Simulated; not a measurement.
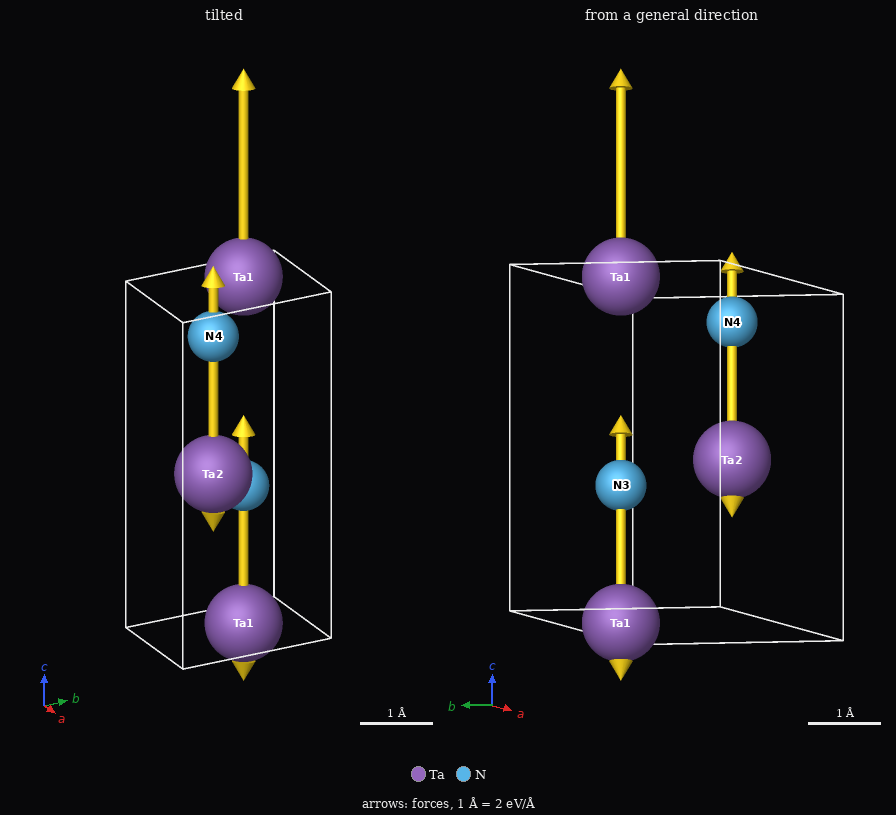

We look at a spheres-only model of the crystal slightly off an axis and from a general direction. The simulation cell is outlined; an atom on or near a face, edge or corner is repeated at each equivalent position. The arrows are the computed forces on the atoms.

System: TaN. Computed with DFT PBEsol, scalar-relativistic, plane waves, PAW. Settings: E_cut = 420 eV, a 15×15×8 sampling of the Brillouin zone, Gaussian smearing of 0.1 eV, no spin polarisation.

Could this be the end point of a relaxation?

No. The atoms still feel forces of up to about 4.9 eV/Å, far above a usual threshold of 0.01 to 0.03 eV/Å.

Which atom feels the largest force?

Ta1, Ta2, N3 and N4, about 4.9 eV/Å.

Give the mean magnitude of the force by element.

Mean magnitudes: about Ta 4.9 eV/Å, N 4.9 eV/Å.

Provenance: a structure as deposited in the Crystallography Open Database. The cell was then strained or its atoms displaced on purpose. A calculation with the program used it as input.

Cost: the PBEsol single point behind this (4 atoms in its input) needed 14 s on one thread (processor not recorded). The command was `dft run input.yaml --threads 1 --pin off --max-ram 1331MiB --backend cpu --events-out ev --progress --plain --runs-dir out`. The program was a development build.
